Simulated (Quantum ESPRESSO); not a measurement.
## Electronic-structure run, with input and output: Ru (part 2 of 2)

The same run, continued: Ru (2 atoms in the cell); Kohn-Sham DFT of a periodic cell, PBE, PseudoDojo 0.4.1 SR PBE standard, no spin polarisation (Quantum ESPRESSO 7.5); cutoff 1142.88 eV, 11×11×6 k-mesh, fermi-dirac of 0.05 eV. The structure derives from an entry of the Crystallography Open Database.

Geometry of the input (Å; fractional positions):
```
2.7058  0.0000  0.0000
-1.3529  2.3433  0.0000
0.0000  0.0000  4.2819
Ru 0.6667  0.3333  0.7500
Ru 0.3333  0.6667  0.2500
```

**The program's output, continued**
```
   -49.3461 -49.2216 -19.7069 -19.3795 -19.2997 -19.1212 -18.9164 -18.9117
    17.7507  18.4940  19.6680  20.1617  21.0342  21.3854  22.3109  23.2256
    23.4596  23.5113  25.2894  29.8209  35.4720  37.5198  40.3232  40.8752

          k = 0.0000 0.4927 0.3296 (  2390 PWs)   bands (ev):

   -49.3200 -49.2481 -19.6692 -19.4486 -19.2182 -19.0774 -18.9676 -18.9565
    17.9265  18.8015  19.3143  20.1759  21.0401  21.7329  22.1559  22.8558
    23.7315  24.2116  24.8798  27.5123  37.3746  38.7636  39.9266  41.7232

          k = 0.0000 0.4927-0.4943 (  2390 PWs)   bands (ev):

   -49.2841 -49.2841 -19.5765 -19.5765 -19.0755 -19.0755 -19.0172 -19.0172
    18.3626  18.3626  19.7052  19.7052  21.6180  21.6180  22.2577  22.2577
    24.3026  24.3026  25.5839  25.5839  38.8312  38.8312  40.4237  40.4237

          k = 0.0000 0.6569 0.0000 (  2385 PWs)   bands (ev):

   -49.3092 -49.2042 -19.6201 -19.5760 -19.4385 -19.1945 -18.9910 -18.9274
    17.8229  18.3279  18.7176  20.9073  21.0162  21.7787  21.8020  24.2630
    24.6628  24.9866  25.5591  33.1001  33.8435  34.6440  38.2986  38.9682

          k = 0.0000 0.6569 0.1648 (  2386 PWs)   bands (ev):

   -49.3022 -49.2113 -19.7190 -19.5148 -19.4072 -19.1769 -18.9824 -18.9456
    17.7544  18.1171  19.3550  20.1252  21.1116  21.6910  22.8224  24.3310
    24.3756  24.8182  25.4021  30.8054  34.8153  35.9784  38.9274  39.0194

          k = 0.0000 0.6569 0.3296 (  2385 PWs)   bands (ev):

   -49.2830 -49.2305 -19.7627 -19.6254 -19.2320 -19.1287 -18.9987 -18.9951
    17.6522  18.2923  19.2062  19.8201  21.6976  22.0329  23.5735  23.6604
    24.5237  24.7955  25.1070  28.3288  35.5158  37.2883  39.0456  40.5617

          k = 0.0000 0.6569-0.4943 (  2398 PWs)   bands (ev):

   -49.2568 -49.2568 -19.7253 -19.7253 -19.0830 -19.0830 -19.0622 -19.0622
    17.9358  17.9358  19.4259  19.4259  22.5773  22.5773  22.9875  22.9875
    24.7993  24.7993  26.2323  26.2323  36.5584  36.5584  40.4133  40.4133

          k = 0.0000 0.8212 0.0000 (  2361 PWs)   bands (ev):

   -49.2768 -49.2043 -19.7336 -19.5434 -19.4701 -19.2278 -19.0676 -18.9469
    17.5850  18.2536  18.3341  20.7134  21.6484  21.7843  22.1362  25.0278
    25.4331  25.6167  27.0978  30.5997  34.6842  35.4043  36.9645  38.1914

          k = 0.0000 0.8212 0.1648 (  2372 PWs)   bands (ev):

   -49.2719 -49.2091 -19.7911 -19.6082 -19.3693 -19.2093 -19.0424 -18.9661
    17.6041  17.7483  19.1798  20.1761  20.9451  22.1163  23.4495  24.8933
    25.1900  25.5155  26.7029  30.0040  34.2729  35.5552  37.6795  38.4354

          k = 0.0000 0.8212 0.3296 (  2379 PWs)   bands (ev):

   -49.2586 -49.2224 -19.8424 -19.7284 -19.2063 -19.1587 -19.0262 -19.0182
    17.4162  17.9726  19.1240  19.5753  21.6161  22.6220  23.8676  25.2009
    25.2180  25.4212  25.5795  28.5937  34.2161  35.1526  39.3457  39.4473

          k = 0.0000 0.8212-0.4943 (  2378 PWs)   bands (ev):

   -49.2405 -49.2405 -19.8202 -19.8202 -19.0888 -19.0888 -19.0795 -19.0795
    17.6786  17.6786  19.2037  19.2037  22.6462  22.6462  24.0164  24.0164
    25.3081  25.3081  26.9465  26.9465  34.5934  34.5934  40.4859  40.4859

          k = 0.1422 0.2464 0.0000 (  2393 PWs)   bands (ev):

   -49.4116 -49.2286 -19.8535 -19.1566 -19.0868 -18.9766 -18.8635 -18.8285
    16.5789  18.1129  20.1873  21.2847  21.4646  21.6677  21.8783  22.0121
    22.5485  22.7319  25.1378  28.7443  33.8790  39.8583  42.0867  42.2694

          k = 0.1422 0.2464 0.1648 (  2392 PWs)   bands (ev):

   -49.3995 -49.2410 -19.7965 -19.1365 -19.0911 -19.0145 -18.8770 -18.8546
    16.8404  18.2462  20.2381  20.7733  21.1985  21.5040  22.0053  22.1811
    22.7740  22.8919  25.0823  27.7132  35.3086  39.5276  41.8028  42.1107

          k = 0.1422 0.2464 0.3296 (  2399 PWs)   bands (ev):

   -49.3663 -49.2748 -19.6401 -19.2114 -19.0817 -19.0163 -18.9169 -18.9133
    17.5444  18.5471  20.0765  20.3465  20.6652  21.3687  21.8026  21.8610
    23.4415  23.6635  24.8016  26.1406  37.8695  39.2241  40.9241  42.3900

          k = 0.1422 0.2464-0.4943 (  2400 PWs)   bands (ev):

   -49.3207 -49.3207 -19.4248 -19.4248 -19.0108 -19.0108 -18.9566 -18.9566
    18.3786  18.3786  19.8857  19.8857  21.0738  21.0738  21.5527  21.5527
    24.1827  24.1827  24.8237  24.8237  39.1878  39.1878  41.8891  41.8891

          k = 0.1422 0.4106 0.0000 (  2391 PWs)   bands (ev):

   -49.3724 -49.2162 -19.7541 -19.3253 -19.2285 -19.0785 -18.9050 -18.8810
    17.5155  18.5360  19.7893  20.0890  21.2190  21.3151  22.3699  22.5759
    22.8533  23.5539  25.2986  30.9106  33.7373  38.6580  40.1523  41.1506

          k = 0.1422 0.4106 0.1648 (  2392 PWs)   bands (ev):

   -49.3620 -49.2268 -19.7268 -19.2959 -19.2474 -19.0926 -18.9225 -18.8892
    17.6610  18.6919  19.7717  20.0253  20.9608  21.4999  22.0135  22.6937
    23.2439  23.4824  25.2121  29.3404  35.4420  38.8457  40.3143  41.0977

          k = 0.1422 0.4106 0.3296 (  2384 PWs)   bands (ev):

   -49.3336 -49.2556 -19.6451 -19.3735 -19.1796 -19.0798 -18.9661 -18.9347
    18.0614  19.1331  19.3231  20.1985  20.5745  21.5165  21.7334  22.5796
    23.7419  24.0191  24.9049  27.2046  37.8253  39.3849  40.6555  41.0404

          k = 0.1422 0.4106-0.4943 (  2390 PWs)   bands (ev):

   -49.2947 -49.2947 -19.5175 -19.5175 -19.0767 -19.0767 -18.9962 -18.9962
    18.6458  18.6458  19.7812  19.7812  20.9037  20.9037  22.1276  22.1276
    24.3316  24.3316  25.3963  25.3963  39.4598  39.4598  40.9744  40.9745

          k = 0.1422 0.5748 0.0000 (  2383 PWs)   bands (ev):

   -49.3260 -49.2061 -19.6265 -19.5227 -19.3807 -19.1741 -18.9575 -18.9465
    18.1767  18.4440  19.0710  20.2213  20.8911  21.5550  21.9881  23.4963
    24.0077  24.9101  25.4268  33.1361  33.6457  35.6638  38.2652  39.7194

          k = 0.1422 0.5748 0.1648 (  2384 PWs)   bands (ev):

   -49.3180 -49.2142 -19.6835 -19.4644 -19.3733 -19.1715 -18.9761 -18.9385
    18.0353  18.5414  19.3551  19.9940  20.9899  21.5269  22.1722  23.4532
    24.2212  24.5201  25.4707  30.6940  35.6317  36.3527  38.7244  39.7832

          k = 0.1422 0.5748 0.3296 (  2391 PWs)   bands (ev):

   -49.2962 -49.2362 -19.7047 -19.5510 -19.2353 -19.1354 -19.0227 -18.9567
    17.9856  18.7481  19.1750  20.1666  21.0810  21.6936  22.2936  23.2452
    24.2968  24.7483  25.3605  28.1995  36.6280  38.4321  39.0990  40.1611

          k = 0.1422 0.5748-0.4943 (  2400 PWs)   bands (ev):

   -49.2662 -49.2662 -19.6534 -19.6534 -19.1256 -19.1256 -19.0237 -19.0237
    18.2738  18.2738  19.7103  19.7103  21.6470  21.6470  22.4794  22.4794
    24.8890  24.8890  26.1199  26.1199  37.8632  37.8632  40.4118  40.4118

          k = 0.1422 0.7391 0.0000 (  2380 PWs)   bands (ev):

   -49.2853 -49.2035 -19.6749 -19.4997 -19.4973 -19.2407 -19.0450 -18.9778
    17.9140  18.4184  18.5277  20.7065  21.1307  21.6814  22.0084  24.6172
    24.9409  25.4985  26.5735  32.0690  34.5830  35.0913  36.5979  38.7520

          k = 0.1422 0.7391 0.1648 (  2372 PWs)   bands (ev):

   -49.2798 -49.2090 -19.7409 -19.5669 -19.3857 -19.2215 -19.0374 -18.9804
    17.8277  18.1063  19.3125  20.0452  20.8950  22.0122  22.6729  24.4557
    25.0103  25.1230  26.5405  30.9731  34.2086  36.2523  37.2001  38.7696

          k = 0.1422 0.7391 0.3296 (  2377 PWs)   bands (ev):

   -49.2649 -49.2240 -19.7931 -19.6803 -19.2532 -19.1486 -19.0716 -18.9805
    17.6720  18.3293  19.1426  19.8588  21.1789  22.4356  23.3546  23.6654
    24.7203  25.4846  26.4382  28.9707  34.6657  36.3570  38.7351  39.4158

          k = 0.1422 0.7391-0.4943 (  2384 PWs)   bands (ev):

   -49.2444 -49.2444 -19.7701 -19.7701 -19.1614 -19.1614 -19.0308 -19.0308
    17.9449  17.9449  19.4209  19.4209  22.1994  22.1994  23.2183  23.2183
    25.2360  25.2360  27.2475  27.2475  35.5190  35.5190  40.2317  40.2317

          k = 0.1422 0.9033 0.0000 (  2380 PWs)   bands (ev):

   -49.2672 -49.2055 -19.7315 -19.5409 -19.4360 -19.2644 -19.0941 -18.9896
    17.7762  18.1949  18.5159  20.6511  21.5622  21.5763  22.2088  25.1934
    25.2796  25.5204  28.0591  30.0776  35.0426  35.8953  36.0405  39.0770

          k = 0.1422 0.9033 0.1648 (  2368 PWs)   bands (ev):

   -49.2630 -49.2096 -19.7825 -19.6062 -19.3637 -19.2300 -19.0752 -18.9955
    17.7180  17.9173  19.2547  20.1411  20.7342  22.2775  22.9827  24.8873
    25.2475  25.4004  27.7650  29.8216  34.7883  35.3831  36.5998  38.6987

          k = 0.1422 0.9033 0.3296 (  2367 PWs)   bands (ev):

   -49.2517 -49.2209 -19.8334 -19.7267 -19.2621 -19.1296 -19.1019 -18.9925
    17.5441  18.1726  19.1312  19.7334  21.1010  22.8745  23.5038  24.0537
    25.1733  25.5614  27.3189  29.0667  34.4204  34.6427  38.2703  39.5838

          k = 0.1422 0.9033-0.4943 (  2360 PWs)   bands (ev):

   -49.2363 -49.2363 -19.8152 -19.8152 -19.1753 -19.1753 -19.0309 -19.0309
    17.8262  17.8262  19.3022  19.3022  22.2158  22.2158  23.8514  23.8514
    25.1985  25.1985  27.9996  27.9996  34.3390  34.3390  39.9555  39.9555

          k = 0.2845 0.4927 0.0000 (  2389 PWs)   bands (ev):

   -49.3321 -49.2070 -19.6442 -19.4241 -19.4172 -19.1423 -18.9830 -18.9461
    18.4386  18.9438  19.2642  19.3394  20.7750  21.4554  22.1352  22.9534
    24.0090  24.9426  25.3127  32.9216  33.7981  36.9313  37.1957  40.2895

          k = 0.2845 0.4927 0.1648 (  2384 PWs)   bands (ev):

   -49.3237 -49.2155 -19.6701 -19.4387 -19.3458 -19.1713 -18.9987 -18.9320
    18.4291  18.8626  19.3813  19.4942  20.9691  21.4236  21.8275  23.0360
    24.2813  24.4561  25.5092  30.6730  35.8607  37.5073  37.5324  40.2312

          k = 0.2845 0.4927 0.3296 (  2388 PWs)   bands (ev):

   -49.3010 -49.2384 -19.6732 -19.5171 -19.2082 -19.1794 -19.0331 -18.9449
    18.4332  18.7404  19.7195  19.8999  20.9092  21.1372  21.6609  23.0911
    24.3207  24.7409  25.5498  28.2066  37.6653  38.3289  39.2615  40.0114

          k = 0.2845 0.4927-0.4943 (  2386 PWs)   bands (ev):

   -49.2698 -49.2698 -19.6150 -19.6150 -19.1519 -19.1519 -19.0109 -19.0109
    18.5578  18.5578  20.2126  20.2126  20.5852  20.5852  22.3027  22.3027
    25.0391  25.0391  26.1377  26.1377  38.9132  38.9132  40.0444  40.0444

          k = 0.2845 0.6569 0.0000 (  2375 PWs)   bands (ev):

   -49.2902 -49.2032 -19.5802 -19.5167 -19.4823 -19.2439 -19.0517 -19.0321
    18.5916  18.6740  18.9092  19.9931  20.5950  21.7486  21.8779  23.6572
    24.9644  25.3162  26.5992  33.5863  34.6480  35.0243  35.4316  39.5374

          k = 0.2845 0.6569 0.1648 (  2377 PWs)   bands (ev):

   -49.2844 -49.2091 -19.6620 -19.5569 -19.3578 -19.2632 -19.0742 -18.9902
    18.3424  18.8392  19.1553  19.7444  20.9555  21.6002  21.9177  23.6578
    24.7430  25.1903  26.7955  31.7575  34.7132  35.9048  37.0078  39.3744

          k = 0.2845 0.6569 0.3296 (  2378 PWs)   bands (ev):

   -49.2685 -49.2250 -19.7215 -19.6326 -19.2896 -19.2041 -19.0872 -18.9644
    18.2248  18.7818  19.2817  20.3408  20.6737  21.5183  22.0843  23.2833
    24.5216  25.5367  27.0333  29.4203  35.6459  37.0897  38.0784  39.5847

          k = 0.2845 0.6569-0.4943 (  2384 PWs)   bands (ev):

   -49.2468 -49.2468 -19.7061 -19.7061 -19.2342 -19.2342 -19.0082 -19.0082
    18.3865  18.3865  19.9244  19.9244  21.2172  21.2172  22.3702  22.3702
    25.3813  25.3813  27.6818  27.6818  36.8681  36.8681  38.7676  38.7676

          k = 0.2845 0.8212 0.0000 (  2380 PWs)   bands (ev):

   -49.2593 -49.2069 -19.6722 -19.4968 -19.4077 -19.3312 -19.1164 -19.0890
    18.2247  18.4162  18.9575  20.6004  20.7522  21.4188  22.2641  24.5508
    25.2438  25.3152  28.3326  31.1057  34.2643  35.5467  36.7345  39.0179

          k = 0.2845 0.8212 0.1648 (  2376 PWs)   bands (ev):

   -49.2558 -49.2104 -19.7145 -19.5696 -19.3991 -19.2495 -19.1370 -19.0401
    18.0551  18.5673  19.3545  19.9612  20.6627  21.9153  22.3563  24.4740
    24.7577  25.4053  28.4553  30.9260  34.7198  34.9423  36.6265  39.1589

          k = 0.2845 0.8212 0.3296 (  2370 PWs)   bands (ev):

   -49.2462 -49.2200 -19.7677 -19.6822 -19.3606 -19.2105 -19.0947 -18.9866
    18.0010  18.8458  19.1469  20.2870  20.3017  22.1458  22.7131  23.5098
    24.7244  25.5262  28.7426  30.2421  34.3808  35.7225  36.3666  39.1847

          k = 0.2845 0.8212-0.4943 (  2362 PWs)   bands (ev):

   -49.2330 -49.2330 -19.7598 -19.7598 -19.2868 -19.2868 -19.0027 -19.0027
    18.2961  18.2961  19.6645  19.6645  21.4018  21.4018  22.9900  22.9900
    25.1880  25.1880  29.3546  29.3546  34.8444  34.8444  38.0104  38.0104

          k = 0.4267 0.7391 0.0000 (  2380 PWs)   bands (ev):

   -49.2563 -49.2076 -19.6127 -19.5013 -19.3964 -19.3365 -19.1634 -19.1255
    18.2540  19.0324  19.2557  20.0112  20.5772  21.3511  22.3117  24.0644
    25.2130  25.2588  28.4097  32.2699  32.9630  35.8064  37.0438  39.4786

          k = 0.4267 0.7391 0.1648 (  2382 PWs)   bands (ev):

   -49.2530 -49.2108 -19.6190 -19.6105 -19.3950 -19.2812 -19.1685 -19.0578
    18.3350  19.0586  19.4282  19.5846  21.0971  21.1132  22.2502  24.0841
    24.6253  25.4062  28.6632  32.1050  33.4895  34.8088  37.9749  39.2100

          k = 0.4267 0.7391 0.3296 (  2373 PWs)   bands (ev):

   -49.2440 -49.2197 -19.7017 -19.6678 -19.4099 -19.2762 -19.0811 -18.9879
    18.4860  18.8526  19.5877  19.9008  20.7010  21.3823  22.1882  23.2819
    24.6131  25.5253  29.1550  31.1028  34.7275  34.9282  37.3387  37.6638

          k = 0.4267 0.7391-0.4943 (  2360 PWs)   bands (ev):

   -49.2318 -49.2318 -19.7172 -19.7172 -19.3491 -19.3491 -18.9941 -18.9941
    18.6285  18.6285  19.9288  19.9288  20.9761  20.9761  22.4287  22.4287
    25.2189  25.2189  29.9233  29.9233  35.9935  35.9935  36.2781  36.2781

          k = 0.4267 0.9033 0.0000 (  2388 PWs)   bands (ev):

   -49.2369 -49.2159 -19.6272 -19.4429 -19.4272 -19.3140 -19.2122 -19.1978
    18.1318  19.1248  19.3176  20.1577  20.7032  21.0695  22.5477  24.5597
    24.9603  25.1735  29.9607  30.7220  32.1416  37.1122  38.4143  39.4609

          k = 0.4267 0.9033 0.1648 (  2375 PWs)   bands (ev):

   -49.2354 -49.2173 -19.6359 -19.5307 -19.5038 -19.2478 -19.1920 -19.1068
    18.2818  19.1910  19.2802  19.9025  20.7846  21.1633  22.5028  24.5103
    24.6135  25.0599  30.3576  30.8551  32.6583  36.3670  36.8754  38.6752

          k = 0.4267 0.9033 0.3296 (  2358 PWs)   bands (ev):

   -49.2315 -49.2211 -19.6925 -19.6498 -19.4845 -19.3152 -19.0561 -19.0104
    18.5607  19.1498  19.4386  19.6593  20.8473  21.2146  22.4629  23.3286
    24.7710  25.1253  31.0542  31.2142  33.9071  35.2471  35.4623  37.2088

          k = 0.4267 0.9033-0.4943 (  2358 PWs)   bands (ev):

   -49.2263 -49.2263 -19.7101 -19.7101 -19.4034 -19.4034 -18.9887 -18.9887
    18.8167  18.8167  19.7189  19.7189  20.9821  20.9821  22.6110  22.6110
    24.9902  24.9902  31.4621  31.4621  34.5756  34.5756  35.7712  35.7712

     the Fermi energy is    23.6398 ev

!    total energy              =    -404.32371025 Ry
     estimated scf accuracy    <          2.6E-10 Ry
     smearing contrib. (-TS)   =      -0.00123619 Ry
     internal energy E=F+TS    =    -404.32247406 Ry

     The total energy is F=E-TS. E is the sum of the following terms:
     one-electron contribution =     -64.79741214 Ry
     hartree contribution      =      56.75805694 Ry
     xc contribution           =     -68.29870597 Ry
     ewald contribution        =    -327.98441288 Ry

     convergence has been achieved in   8 iterations

     Forces acting on atoms (cartesian axes, Ry/au):

     atom    1 type  1   force =     0.00000000    0.00000000    0.00000000
     atom    2 type  1   force =     0.00000000    0.00000000    0.00000000

     Total force =     0.000000     Total SCF correction =     0.000000

     Computing stress (Cartesian axis) and pressure

          total   stress  (Ry/bohr**3)                   (kbar)     P=       51.33
   0.00034933  -0.00000000   0.00000000           51.39       -0.00        0.00
  -0.00000000   0.00034933   0.00000000           -0.00       51.39        0.00
   0.00000000   0.00000000   0.00034806            0.00        0.00       51.20

=------------------------------------------------------------------------------=
   JOB DONE.
=------------------------------------------------------------------------------=
```

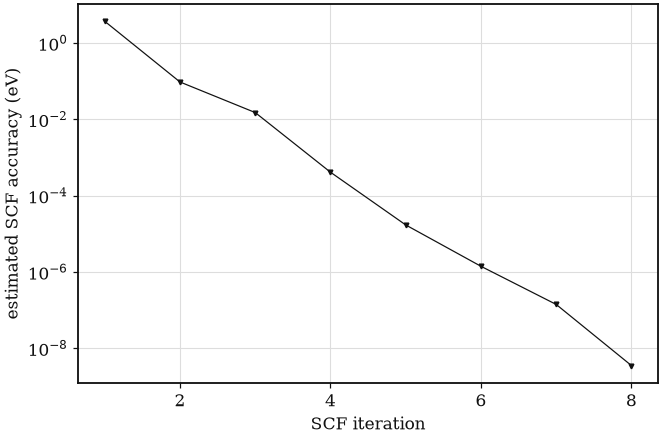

**Figure 1.** Convergence of the self-consistent field: estimated SCF accuracy against the iteration. The field takes 8 iterations in all.

**Key numbers**

| quantity | value |
| --- | --- |
| outcome | converged |
| space group (tolerance 0.01 Å) | P6₃/mmc (194) |
| electrons treated | 32 |
| free energy | −5501.1043 eV |
| Fermi energy of the self-consistent step | 23.640 eV |
| gap on the k-point mesh | none (metallic) |
| pressure | 5.13 GPa |
| largest force (length of the vector) | under 0.001 eV/Å |
| hardware | 1 thread of Intel Xeon @ 2.80GHz (Skylake/Cascade Lake), 24 GiB of memory available, shared host |
| wall time | 51 s |
| peak memory | 0.1 GiB |

**Remarks**

The cell is under a pressure of 5.1 GPa at this level, so it is not at its volume of zero pressure.
